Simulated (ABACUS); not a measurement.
**PbO: 7 runs along one coordinate**

System: PbO (P4/nmm, 4 atoms in the cell).
Method: Kohn-Sham DFT of a periodic cell, PBEsol, PseudoDojo NC SR 0.4.1 PBEsol standard, no spin polarisation (ABACUS 3.10.1).

The 7 runs differ only in the geometry, by an even scaling of the cell at fixed fractional positions. The structure derives from an entry of the Crystallography Open Database.

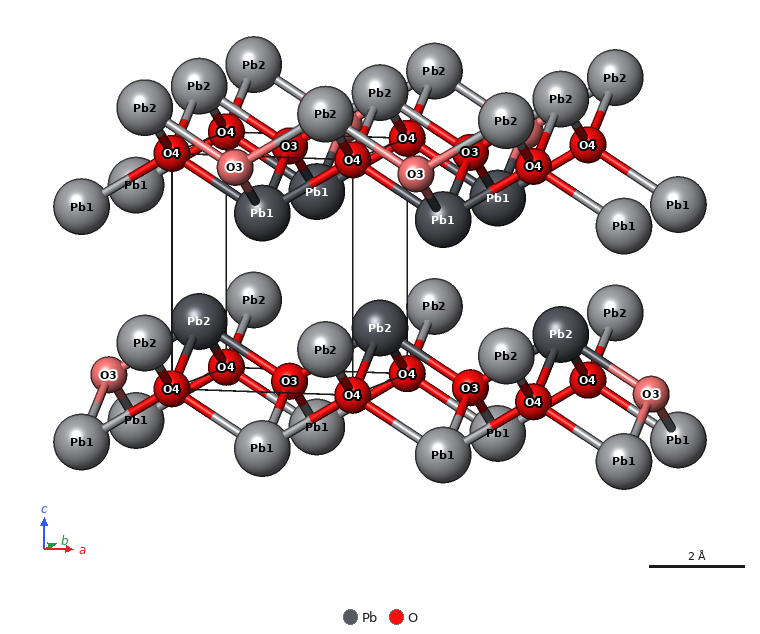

Figure 1. The structure of run 4 (ball-and-stick view of the cell of the calculation, repeated 2 × 1 × 1, seen slightly off an axis; neighbours outside the cell are drawn fainter; atoms are numbered from 1 in the order of the input). An atom can appear more than once, as a periodic image.

### The input of run 4
```
INPUT_PARAMETERS
suffix              PbO
calculation         scf
basis_type          pw
pseudo_dir          ./
symmetry            1
dft_functional      pbesol
ecutwfc             84
pseudo_rcut         7
nspin               1
nbands              24
ks_solver           dav
smearing_method     fd
smearing_sigma      0.00367493
scf_thr             1e-08
scf_nmax            100
mixing_type         broyden
mixing_beta         0.7
cal_force           1
cal_stress          1
kpar                4
```

### File STRU of run 4
```
ATOMIC_SPECIES
Pb 207.2000 Pb.upf
O 15.9990 O.upf

LATTICE_CONSTANT
1.8897261246

LATTICE_VECTORS
3.9900000000 0.0000000000 0.0000000000
0.0000000000 3.9900000000 0.0000000000
0.0000000000 0.0000000000 5.0100000000

ATOMIC_POSITIONS
Direct

Pb
0.0
2
0.5000000000 0.0000000000 0.7600000000 1 1 1
0.0000000000 0.5000000000 0.2400000000 1 1 1

O
0.0
2
0.5000000000 0.5000000000 0.0000000000 1 1 1
0.0000000000 0.0000000000 0.0000000000 1 1 1
```

### File KPT of run 4
```
K_POINTS
0
Gamma
7 7 6 0 0 0
```

Command:
```bash
OMP_NUM_THREADS=1 mpirun -np 4 abacus > log
```

Run 5 differs from it as follows:
```diff
-3.9900000000 0.0000000000 0.0000000000
-0.0000000000 3.9900000000 0.0000000000
-0.0000000000 0.0000000000 5.0100000000
+4.0164246111 0.0000000000 0.0000000000
+0.0000000000 4.0164246111 0.0000000000
+0.0000000000 0.0000000000 5.0431797749
```

### Results, with one run withheld

| run | volume per atom (Å³) | free energy per atom, from the lowest run given (meV) | pressure (GPa) | gap on the mesh (eV) |
| --- | --- | --- | --- | --- |
| 1 | 18.744 | 18.16 | 5.50 | 1.25 |
| 2 | 19.142 | 7.16 | 3.33 | 1.29 |
| 3 | 19.541 | 1.29 | 1.38 | 1.32 |
| 4 | 19.940 | 0.00 | −0.36 | 1.35 |
| 5 | 20.339 | ? | ? | ? |
| 6 | 20.738 | 9.27 | −3.30 | 1.41 |
| 7 | 21.136 | 19.01 | −4.54 | 1.43 |

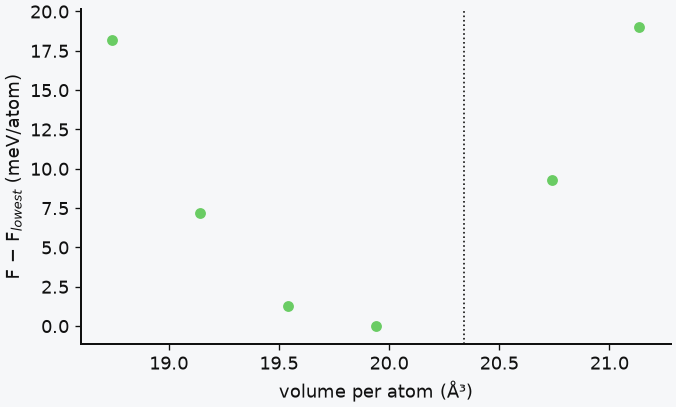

Figure 2. Free energy per atom of the runs given; the dotted line marks run 5.

What should run 5 give?

A cubic polynomial in V^(−2/3) (the Birch–Murnaghan form), fitted to the 6 runs given, misses them by at most 0.01 meV per atom. With x = V^(−2/3) − 0.13643 Å⁻², it reads F = −0.088114 + 88.606 x + 6.2856e+05 x² + 1.3468e+06 x³ (meV per atom). At run 5 it gives 2.80 meV per atom, and the run itself gives 2.80. The slope of the fit gives a pressure −dF/dV of −1.89 GPa there, and the run prints −1.91 GPa. The fit has its minimum at 19.860 Å³ per atom, where V d²F/dV² gives 83.8 GPa. Cell shape and fractional positions are held, so this is the stiffness under even scaling; the relaxed bulk modulus wasn't computed and can be far lower in a crystal of layers, chains or molecules like this one. The gap on the mesh goes, without turning, from 1.25 eV in run 1 to 1.43 eV in run 7; run 5 has 1.38 eV. These are gaps of this functional on this mesh, which can miss the band edges; they aren't the measured gap.

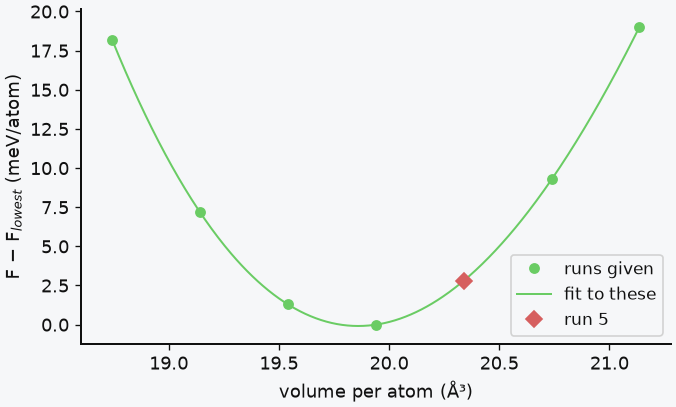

Figure 3. The fit and the withheld run.

### Some lines of the output (run 5)
```
[...]
 E_Fermi        0.5967515190         8.1192209482
 E_Fermi        0.8011866246         10.9007032556
 E_Fermi        0.6504796140         8.8502291834
 E_Fermi        0.6606912823         8.9891660588
 E_Fermi        0.6652644532         9.0513872405
 E_Fermi        0.6623052580         9.0111253237
 E_Fermi        0.6628076816         9.0179611478
 E_Fermi        0.6628521537         9.0185662214
 E_KS(sigma->0) -347.0088865604      -4721.2981138565
 E_Fermi        0.6628669785         9.0187679233
 final etot is -4721.2981139 eV
 EFERMI = 9.0187679233 eV
 TOTAL-PRESSURE: -19.104838 KBAR
 !FINAL_ETOT_IS -4721.2981138876939440 eV
```

Notes: Spin–orbit coupling is left out, which matters for Pb.

Cost: 7 timed runs behind this (PBEsol equation of state; inputs of 4 atoms) needed 11 s of wall time each, on 4 MPI ranks of AMD EPYC 9R45 (Zen 5). The hosts were shared with other jobs.
